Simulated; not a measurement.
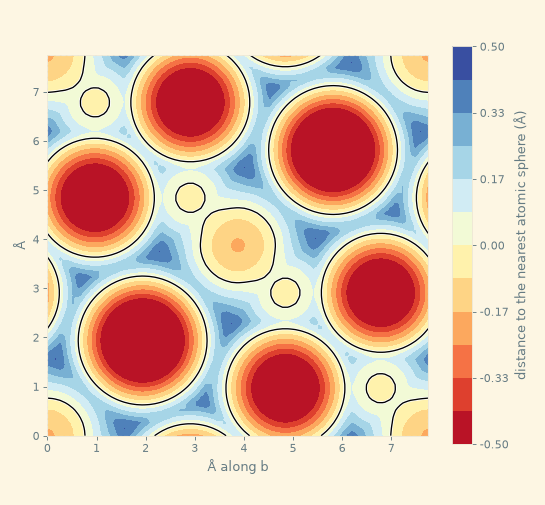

Map of the distance to the nearest atomic sphere in CaAu5 (F-43m, No. 216), computed on the section x = 0.204 (parallel to b and c; the dashed line is one cell). The black line marks the spheres' surfaces; positive values are empty space; unlabelled circles belong to atoms above or below the section.

Atoms are hard spheres with covalent radii (Cordero): Ca 1.76 Å, Au 1.36 Å.

Source of the atomic positions: coordinates from a relaxation with DFT PBE+D3(BJ), scalar-relativistic, plane waves, PAW.

```yaml
crystal:
  lattice:
    - [7.75223, 0.00000, 0.00000]
    - [0.00000, 7.75223, 0.00000]
    - [0.00000, 0.00000, 7.75223]
  atoms:
    - { symbol: Ca, position: [0.00000, 0.00000, 0.00000] }
    - { symbol: Au, position: [0.25000, 0.25000, 0.25000] }
    - { symbol: Au, position: [0.12473, 0.37527, 0.87527] }
    - { symbol: Au, position: [0.62473, 0.12473, 0.12473] }
    - { symbol: Au, position: [0.37527, 0.12473, 0.87527] }
    - { symbol: Au, position: [0.87527, 0.37527, 0.12473] }
    - { symbol: Ca, position: [0.00000, 0.50000, 0.50000] }
    - { symbol: Au, position: [0.25000, 0.75000, 0.75000] }
    - { symbol: Au, position: [0.12473, 0.87527, 0.37527] }
    - { symbol: Au, position: [0.62473, 0.62473, 0.62473] }
    - { symbol: Au, position: [0.37527, 0.62473, 0.37527] }
    - { symbol: Au, position: [0.87527, 0.87527, 0.62473] }
    - { symbol: Ca, position: [0.50000, 0.00000, 0.50000] }
    - { symbol: Au, position: [0.75000, 0.25000, 0.75000] }
    - { symbol: Au, position: [0.62473, 0.37527, 0.37527] }
    - { symbol: Au, position: [0.12473, 0.12473, 0.62473] }
    - { symbol: Au, position: [0.87527, 0.12473, 0.37527] }
    - { symbol: Au, position: [0.37527, 0.37527, 0.62473] }
    - { symbol: Ca, position: [0.50000, 0.50000, 0.00000] }
    - { symbol: Au, position: [0.75000, 0.75000, 0.25000] }
    - { symbol: Au, position: [0.62473, 0.87527, 0.87527] }
    - { symbol: Au, position: [0.12473, 0.62473, 0.12473] }
    - { symbol: Au, position: [0.87527, 0.62473, 0.87527] }
    - { symbol: Au, position: [0.37527, 0.87527, 0.12473] }
```

Question: Where is the largest hole in this section, and how large is it?

Answer: At 0.204, 0.479, 0.296 (fractional), where the distance reaches 0.49 Å; it is enclosed by 3 Au + 1 Ca in a tetrahedral arrangement. It is the largest hole of the crystal.

Question: How much of the crystal lies outside the spheres?

Answer: About 35 % of the cell's volume, and 43 % of this section's area.

Question: What can pass through?

Answer: The largest sphere that fits anywhere has a diameter of 0.97 Å; the largest that can travel through the crystal, about 0.5 Å.

The PBE+D3(BJ) cell relaxation behind this (6 atoms in its input) took 2.3 min (wall time) on one thread of Arm Neoverse V1. The command was `dft run input.yaml --threads 1 --pin off --max-ram 2560MiB --backend cpu --events-out ev --progress --plain --runs-dir out`. The host was shared with other jobs. The program was a development build.
